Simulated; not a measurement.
# Single-point calculation of Ti15SnO32 (charge +1) (part 1 of 3)

The run: single-point calculation of Ti15SnO32 (defect cell, 48 atoms in the cell, total charge +1). Method and program: DFT PBE, scalar-relativistic, plane waves, PAW, spin-polarised.

The structure derives from a Materials Project entry.

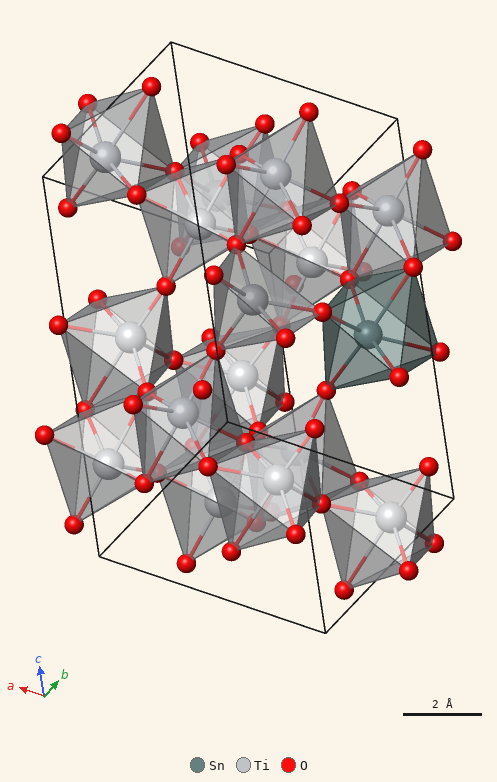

The structure (polyhedral view of the cell of the calculation, seen at an oblique angle; polyhedra are completed across the faces of the cell). An atom can appear more than once, as a periodic image.

### Input file
```yaml
crystal:
  lattice:
    - [0.0, -7.533873, 0.0]
    - [-4.225251, -1.883468, -6.328967]
    - [8.081903, -1.883468, -6.328967]
  atoms:
    - { symbol: Sn, position: [0.1764205724, 0.8426541966, 0.4517707625], spin: 0.2 }
    - { symbol: Ti, position: [0.6810666558, 0.8305050237, 0.4460529778] }
    - { symbol: Ti, position: [0.4312388598, 0.3349864452, 0.9459209996] }
    - { symbol: Ti, position: [0.9282477154, 0.3378270062, 0.9464258225] }
    - { symbol: Ti, position: [0.1776350031, 0.5395166145, 0.7499157267] }
    - { symbol: Ti, position: [0.4309699188, 0.0469495419, 0.2419364397] }
    - { symbol: Ti, position: [0.6767114844, 0.5466318947, 0.7467784477] }
    - { symbol: Ti, position: [0.9240875008, 0.0461186557, 0.2425346485] }
    - { symbol: Ti, position: [0.0709876535, 0.6617705717, 0.056349044] }
    - { symbol: Ti, position: [0.571084648, 0.6624022157, 0.0543640684] }
    - { symbol: Ti, position: [0.3233276901, 0.1668944133, 0.5529837694] }
    - { symbol: Ti, position: [0.8171655385, 0.1678058942, 0.5544450523] }
    - { symbol: Ti, position: [0.0729569839, 0.9537778389, 0.7596985068] }
    - { symbol: Ti, position: [0.3230747198, 0.4558185517, 0.2559986649] }
    - { symbol: Ti, position: [0.5732619036, 0.9555645186, 0.7549181106] }
    - { symbol: Ti, position: [0.8238197057, 0.4528810247, 0.2531783425] }
    - { symbol: O, position: [0.0930111475, 0.7577931847, 0.8773472474] }
    - { symbol: O, position: [0.345909421, 0.2522372048, 0.3728531869] }
    - { symbol: O, position: [0.5924563259, 0.7569327411, 0.8725346775] }
    - { symbol: O, position: [0.841087614, 0.2576128557, 0.3736249805] }
    - { symbol: O, position: [0.1776144336, 0.0106636214, 0.2801195554], spin: 0.2 }
    - { symbol: O, position: [0.6775432892, 0.0079950548, 0.2825690929] }
    - { symbol: O, position: [0.4287788528, 0.5060806441, 0.7844526133] }
    - { symbol: O, position: [0.9255804713, 0.508369283, 0.7866972826] }
    - { symbol: O, position: [-0.0002552748, 0.8627961203, 0.1330305362] }
    - { symbol: O, position: [0.5036560595, 0.8624835414, 0.1312171549] }
    - { symbol: O, position: [0.2469763692, 0.3664535874, 0.6313628391] }
    - { symbol: O, position: [0.755270895, 0.3676055816, 0.6310815832] }
    - { symbol: O, position: [0.1544130167, 0.7407892072, 0.6378191557], spin: 0.2 }
    - { symbol: O, position: [0.4107047016, 0.240424103, 0.1237964716] }
    - { symbol: O, position: [0.6587321089, 0.7435338736, 0.6263685876] }
    - { symbol: O, position: [0.9066935039, 0.2425423664, 0.1255495064] }
    - { symbol: O, position: [0.0887230424, 0.0865536846, 0.5604684582] }
    - { symbol: O, position: [0.3369582593, 0.5905322162, 0.0634125508] }
    - { symbol: O, position: [0.584579495, 0.097645565, 0.5662990977] }
    - { symbol: O, position: [0.8380970478, 0.5892962064, 0.0607804953] }
    - { symbol: O, position: [0.2534694894, 0.6167254535, 0.3697686785], spin: 0.2 }
    - { symbol: O, position: [0.750766403, 0.6322957842, 0.3684990938] }
    - { symbol: O, position: [0.4996820498, 0.1344442994, 0.8688399078] }
    - { symbol: O, position: [0.9983564524, 0.1363078029, 0.8702452979] }
    - { symbol: O, position: [0.1648527966, 0.4077466454, 0.9363994521] }
    - { symbol: O, position: [0.4218597648, 0.9119739373, 0.4369763826], spin: 0.2 }
    - { symbol: O, position: [0.6634592774, 0.4089994954, 0.9365716228] }
    - { symbol: O, position: [0.903838425, 0.9144556743, 0.4360146892], spin: 0.2 }
    - { symbol: O, position: [0.0731906383, 0.4875015113, 0.2124733451] }
    - { symbol: O, position: [0.5776168545, 0.4896119817, 0.2119726674] }
    - { symbol: O, position: [0.3228634495, 0.9928268388, 0.7150024041] }
    - { symbol: O, position: [0.8240685242, 0.9938121811, 0.7151092371] }
magnetization:
  spin_polarized: true
total_charge: 1
basis:
  ecutwfc: 420
  fft_grid_basis: typed
kpoints:
  mp_grid: { grid: [2, 2, 1] }
hamiltonian:
  xc: pbe
  pseudopotentials: { kind: paw }
scf:
  occupations: { method: gaussian, width: 0.05 }
output:
  forces: true
  stress: false
  eigenvalues: true
  bader: true
  write_density: true
  volumetric_format: npy
  populations: true
```

Run as:
```bash
dft run input.yaml --threads 4 --pin off --max-ram 10240MiB --backend cpu --events-out ev --progress --plain --runs-dir out
```

### Log
```
Engine: dft, aarch64-unknown-linux-gnu
Pseudopotentials: kind: paw
Pseudopotential: Sn, paw, valence charge 14, recommended cutoff 420 eV (normal), Sn.paw
Pseudopotential: Ti, paw, valence charge 12, recommended cutoff 420 eV (normal), Ti.paw
Pseudopotential: O, paw, valence charge 6, recommended cutoff 420 eV (normal), O.paw
Functional definition: PBE
  parameter kappa = 0.804
  parameter beta = 0.06672455060314922
  exchange = pbe_x(kappa = kappa, mu = beta*pi^2/3)
  correlation = pbe_c(beta = beta)
Crystal: 48 atoms, lattice volume = 586.825 Å³
Basis set: ecut = 420 eV, 11453 PW (Γ), exchange–correlation on 108×108×144 points (8 copies of the dense FFT grid, shifted against one another)
Bands: 242, of which v1, the nominal top of the filled ones, is band 193 counted from 1 (192 counted from 0)
Symmetry: 1 space group operations
Space group: P1 (ITA 1), of the structure as read, at distance tolerance 8.4e-5 Å
Magnetic group: BNS 1.1 (UNI 1), of the structure as read, at distance tolerance 8.4e-5 Å
k-points: 4
Non-local potential: Sn, projectors of the file, l = 0: 2, l = 1: 2, l = 2: 2, l = 3: 2
Non-local potential: Ti, projectors of the file, l = 0: 3, l = 1: 2, l = 2: 3, l = 3: 1
Non-local potential: O, projectors of the file, l = 0: 2, l = 1: 2, l = 2: 1
PAW form: soft (Blöchl's): semilocal exchange-correlation on the pseudo side does not see the compensation charge
PAW one-centre angular grid: Sn, 590 points (default); XC on 64 Gauss nodes
PAW one-centre angular grid: Ti, 590 points (default); XC on 64 Gauss nodes
PAW one-centre angular grid: O, 110 points (default); XC on 64 Gauss nodes
Initial density: superposition of atomic densities (chi_scale 0.1, normalization cell, long waves kept (reshape's long-wave potential 0.10 eV rms))
Starting moments: Σ|m| = 1.2 μB on 6 of 48 sites
Initial wavefunctions: pseudopotential atomic-orbital guess
Functional: x = pbe(κ = 0.804, μ = 0.2195149727645171), c = pbe(β = 0.06672455060314922)
SCF iter   1: F=—  HF=-61745.710926 eV  |F-HF|=—  |Δ(HF+E_count)|=         —  Δρ=3.48e-2 (↑3.41e-2 ↓3.48e-2)  dr2=4.41e1  dr2_m=1.20e-1  M=1.000 μB ∫|m|=1.177 μB  β_m=0.30  ethr=3.10e-3  ⟨swp⟩=5.0  Hψ=7277  notcnv=0  defer=7
Mixer restart at iter 1: flushing history
preconditioner: auto → Kerker (q_TF=auto, 2.543 Å⁻¹)  [metal: Δε(μ)=0.026 eV  Ē_g=10.115 eV  σ=0.050 eV  W_gap=0.28  n_scr=158 (ndim 8)  ℏωp=25.0 eV  f_vac=0.045  D(μ)=12.00/eV (n_scr^D=68)]
spin=Collinear: Kerker preconditioning applied to the charge; magnetization (m = ρ↑ − ρ↓) channel mixes plain (no charge-response kernel on spin).
SCF iter   2: F=—  HF=-61741.843123 eV  |F-HF|=—  |Δ(HF+E_count)|=    3.87e0  Δρ=2.37e-2 (↑2.25e-2 ↓2.37e-2)  dr2=2.13e1  dr2_m=1.28e-1  M=1.000 μB ∫|m|=1.162 μB  β_m=0.52  ethr=3.10e-3  ⟨swp⟩=3.0  Hψ=3386  notcnv=0  defer=326
SCF iter   3: F=—  HF=-61745.701690 eV  |F-HF|=—  |Δ(HF+E_count)|=    3.86e0  Δρ=1.15e-2 (↑1.08e-2 ↓1.15e-2)  dr2=5.42e0  dr2_m=3.18e-2  M=0.999 μB ∫|m|=1.186 μB  β_m=0.61  ethr=3.10e-3  ⟨swp⟩=2.0  Hψ=2855  notcnv=0  defer=326
SCF iter   4: F=—  HF=-61746.224091 eV  |F-HF|=—  |Δ(HF+E_count)|=   5.22e-1  Δρ=1.33e-2 (↑8.08e-3 ↓1.33e-2)  dr2=3.14e0  dr2_m=1.98e-1  M=0.225 μB ∫|m|=0.543 μB  β_m=0.68  ethr=1.41e-3  ⟨swp⟩=2.0  Hψ=3106  notcnv=0  defer=314
SCF iter   5: F=—  HF=-61746.295973 eV  |F-HF|=—  |Δ(HF+E_count)|=   7.19e-2  Δρ=8.18e-3 (↑6.57e-3 ↓8.18e-3)  dr2=1.76e0  dr2_m=3.09e-2  M=0.792 μB ∫|m|=0.946 μB  β_m=0.68  ethr=8.16e-4  ⟨swp⟩=2.0  Hψ=2754  notcnv=0  defer=314
SCF iter   6: F=—  HF=-61746.265477 eV  |F-HF|=—  |Δ(HF+E_count)|=   3.05e-2  Δρ=6.14e-3 (↑4.20e-3 ↓6.14e-3)  dr2=1.11e0  dr2_m=1.64e-2  M=0.380 μB ∫|m|=0.559 μB  β_m=0.62  ethr=4.58e-4  ⟨swp⟩=2.2  Hψ=2566  notcnv=0  defer=316
SCF iter   7: F=—  HF=-61746.225861 eV  |F-HF|=—  |Δ(HF+E_count)|=   3.96e-2  Δρ=3.37e-3 (↑2.34e-3 ↓3.37e-3)  dr2=4.04e-1  dr2_m=4.68e-3  M=0.637 μB ∫|m|=0.771 μB  β_m=0.59  ethr=2.89e-4  ⟨swp⟩=2.1  Hψ=2172  notcnv=0  defer=315
SCF iter   8: F=—  HF=-61746.220236 eV  |F-HF|=—  |Δ(HF+E_count)|=   5.62e-3  Δρ=2.38e-3 (↑1.53e-3 ↓2.38e-3)  dr2=1.40e-1  dr2_m=6.22e-3  M=0.778 μB ∫|m|=0.918 μB  β_m=0.71  ethr=1.05e-4  ⟨swp⟩=2.2  Hψ=2528  notcnv=0  defer=317
SCF iter   9: F=—  HF=-61746.245280 eV  |F-HF|=—  |Δ(HF+E_count)|=   2.50e-2  Δρ=2.18e-3 (↑1.57e-3 ↓2.18e-3)  dr2=9.79e-2  dr2_m=4.61e-3  M=0.917 μB ∫|m|=1.090 μB  β_m=0.68  ethr=3.64e-5  ⟨swp⟩=2.0  Hψ=2775  notcnv=0  defer=317
SCF iter  10: F=—  HF=-61746.250990 eV  |F-HF|=—  |Δ(HF+E_count)|=   5.71e-3  Δρ=1.01e-3 (↑7.42e-4 ↓1.01e-3)  dr2=3.23e-2  dr2_m=5.42e-4  M=0.951 μB ∫|m|=1.171 μB  β_m=0.65  ethr=2.54e-5  ⟨swp⟩=2.0  Hψ=2857  notcnv=0  defer=317
SCF iter  11: F=—  HF=-61746.254751 eV  |F-HF|=—  |Δ(HF+E_count)|=         —  Δρ=5.52e-4 (↑3.97e-4 ↓5.52e-4)  dr2=5.82e-3  dr2_m=3.09e-4  M=0.971 μB ∫|m|=1.222 μB  β_m=0.65  ethr=8.38e-6  ⟨swp⟩=2.0  Hψ=2664  notcnv=0  defer=317
SCF iter  12: F=—  HF=-61746.257208 eV  |F-HF|=—  |Δ(HF+E_count)|=   2.46e-3  Δρ=4.57e-4 (↑2.30e-4 ↓4.57e-4)  dr2=2.54e-3  dr2_m=2.82e-4  M=0.971 μB ∫|m|=1.229 μB  β_m=0.82  ethr=1.51e-6  ⟨swp⟩=2.0  Hψ=2586  notcnv=0  defer=317
SCF iter  13: F=—  HF=-61746.259094 eV  |F-HF|=—  |Δ(HF+E_count)|=   1.89e-3  Δρ=3.66e-4 (↑2.57e-4 ↓3.66e-4)  dr2=2.47e-3  dr2_m=8.12e-5  M=0.973 μB ∫|m|=1.233 μB  β_m=0.75  ethr=6.60e-7  ⟨swp⟩=2.0  Hψ=2908  notcnv=0  defer=317
SCF iter  14: F=—  HF=-61746.259448 eV  |F-HF|=—  |Δ(HF+E_count)|=   3.53e-4  Δρ=1.56e-4 (↑1.24e-4 ↓1.56e-4)  dr2=9.10e-4  dr2_m=2.00e-5  M=0.972 μB ∫|m|=1.236 μB  β_m=0.73  ethr=6.42e-7  ⟨swp⟩=2.0  Hψ=2819  notcnv=0  defer=317
SCF iter  15: F=—  HF=-61746.259480 eV  |F-HF|=—  |Δ(HF+E_count)|=   3.25e-5  Δρ=8.03e-5 (↑7.70e-5 ↓8.03e-5)  dr2=3.15e-4  dr2_m=5.96e-6  M=0.973 μB ∫|m|=1.236 μB  β_m=0.84  ethr=2.36e-7  ⟨swp⟩=1.9  Hψ=2356  notcnv=0  defer=317
SCF iter  16: F=—  HF=-61746.259526 eV  |F-HF|=—  |Δ(HF+E_count)|=   4.56e-5  Δρ=9.24e-5 (↑5.65e-5 ↓9.24e-5)  dr2=1.07e-4  dr2_m=1.11e-5  M=0.974 μB ∫|m|=1.236 μB  β_m=0.88  ethr=8.19e-8  ⟨swp⟩=2.0  Hψ=2735  notcnv=0  defer=317
SCF iter  17: F=—  HF=-61746.259537 eV  |F-HF|=—  |Δ(HF+E_count)|=   1.15e-5  Δρ=6.10e-5 (↑5.28e-5 ↓6.10e-5)  dr2=8.16e-5  dr2_m=1.71e-6  M=0.973 μB ∫|m|=1.236 μB  β_m=0.79  ethr=2.79e-8  ⟨swp⟩=2.0  Hψ=2885  notcnv=0  defer=317
SCF iter  18: F=—  HF=-61746.259475 eV  |F-HF|=—  |Δ(HF+E_count)|=   6.22e-5  Δρ=3.80e-5 (↑2.98e-5 ↓3.80e-5)  dr2=2.72e-5  dr2_m=1.06e-6  M=0.973 μB ∫|m|=1.235 μB  β_m=0.73  ethr=2.12e-8  ⟨swp⟩=2.0  Hψ=2721  notcnv=0  defer=317
SCF iter  19: F=—  HF=-61746.259475 eV  |F-HF|=—  |Δ(HF+E_count)|=   3.06e-7  Δρ=2.01e-5 (↑1.34e-5 ↓2.01e-5)  dr2=8.09e-6  dr2_m=4.35e-7  M=0.973 μB ∫|m|=1.235 μB  β_m=0.69  ethr=7.06e-9  ⟨swp⟩=2.0  Hψ=2858  notcnv=0  defer=317
SCF iter  20: F=—  HF=-61746.259475 eV  |F-HF|=—  |Δ(HF+E_count)|=   8.08e-8  Δρ=7.09e-6 (↑7.02e-6 ↓7.09e-6)  dr2=2.05e-6  dr2_m=3.42e-8  M=0.973 μB ∫|m|=1.235 μB  β_m=0.73  ethr=2.10e-9  ⟨swp⟩=2.0  Hψ=2622  notcnv=0  defer=317
SCF iter  21: F=—  HF=-61746.259476 eV  |F-HF|=—  |Δ(HF+E_count)|=   3.00e-7  Δρ=8.25e-6 (↑5.83e-6 ↓8.25e-6)  dr2=1.18e-6  dr2_m=5.78e-8  M=0.973 μB ∫|m|=1.235 μB  β_m=0.65  ethr=5.33e-10  ⟨swp⟩=2.0  Hψ=2824  notcnv=0  defer=317
SCF iter  22: F=—  HF=-61746.259476 eV  |F-HF|=—  |Δ(HF+E_count)|=   9.98e-9  Δρ=4.17e-6 (↑2.48e-6 ↓4.17e-6)  dr2=3.59e-7  dr2_m=2.62e-8  M=0.973 μB ∫|m|=1.235 μB  β_m=0.73  ethr=3.06e-10  ⟨swp⟩=2.0  Hψ=2673  notcnv=0  defer=317
SCF iter  23: F=—  HF=-61746.259476 eV  |F-HF|=—  |Δ(HF+E_count)|=   6.71e-8  Δρ=2.83e-6 (↑1.80e-6 ↓2.83e-6)  dr2=1.69e-7  dr2_m=8.89e-9  M=0.973 μB ∫|m|=1.235 μB  β_m=0.74  ethr=9.33e-11  ⟨swp⟩=2.0  Hψ=2780  notcnv=0  defer=317
SCF iter  24: F=—  HF=-61746.259476 eV  |F-HF|=—  |Δ(HF+E_count)|=   7.52e-9  Δρ=1.65e-6 (↑1.61e-6 ↓1.65e-6)  dr2=1.24e-7  dr2_m=1.86e-9  M=0.973 μB ∫|m|=1.235 μB  β_m=0.70  ethr=4.39e-11  ⟨swp⟩=2.0  Hψ=2859  notcnv=0  defer=317
SCF iter  25: F=—  HF=-61746.259476 eV  |F-HF|=—  |Δ(HF+E_count)|=  6.84e-10  Δρ=1.78e-6 (↑6.56e-7 ↓1.78e-6)  dr2=6.42e-8  dr2_m=3.45e-9  M=0.973 μB ∫|m|=1.235 μB  β_m=0.85  ethr=2.60e-11  ⟨swp⟩=10.9  Hψ=8302  notcnv=0
SCF iter  26: F=—  HF=-61746.259476 eV  |F-HF|=—  |Δ(HF+E_count)|=   1.89e-9  Δρ=1.42e-6 (↑7.63e-7 ↓1.42e-6)  dr2=4.12e-8  dr2_m=1.28e-9  M=0.973 μB ∫|m|=1.235 μB  β_m=0.79  ethr=1.67e-11  ⟨swp⟩=3.0  Hψ=4344  notcnv=0
SCF iter  27: F=—  HF=-61746.259476 eV  |F-HF|=—  |Δ(HF+E_count)|=   1.27e-9  Δρ=1.21e-6 (↑5.52e-7 ↓1.21e-6)  dr2=2.08e-8  dr2_m=1.22e-9  M=0.973 μB ∫|m|=1.235 μB  β_m=0.71  ethr=1.07e-11  ⟨swp⟩=3.0  Hψ=4054  notcnv=0
SCF iter  28: F=—  HF=-61746.259476 eV  |F-HF|=—  |Δ(HF+E_count)|=   1.06e-9  Δρ=6.61e-7 (↑3.02e-7 ↓6.61e-7)  dr2=8.24e-9  dr2_m=4.00e-10  M=0.973 μB ∫|m|=1.235 μB  β_m=0.72  ethr=5.39e-12  ⟨swp⟩=2.0  Hψ=3510  notcnv=0
SCF iter  29: F=-61746.259476 eV  HF=-61746.259476 eV  |F-HF|=1.82e-9  |Δ(HF+E_count)|=  5.82e-11  Δρ=4.13e-7 (↑2.19e-7 ↓4.13e-7)  dr2=3.67e-9  dr2_m=1.67e-10  M=0.973 μB ∫|m|=1.235 μB  ethr=2.14e-12  ⟨swp⟩=2.0  Hψ=3468  notcnv=0
SCF 1 converged in 29 iterations: F = -61746.259476 eV  dr2 = 3.67e-9
  greatest PAW one-centre occupation: 0.999 electrons in one spin orbital (limit 2), on the Ti atom at site 4 (counted from 0), in its partial waves of l = 0
```

Run time: the run behind this (48 atoms in its input) took 6.3 min on 4 threads of Arm Neoverse N1, with a peak memory of 3 GiB. The host was shared with other jobs. The program was a development build.
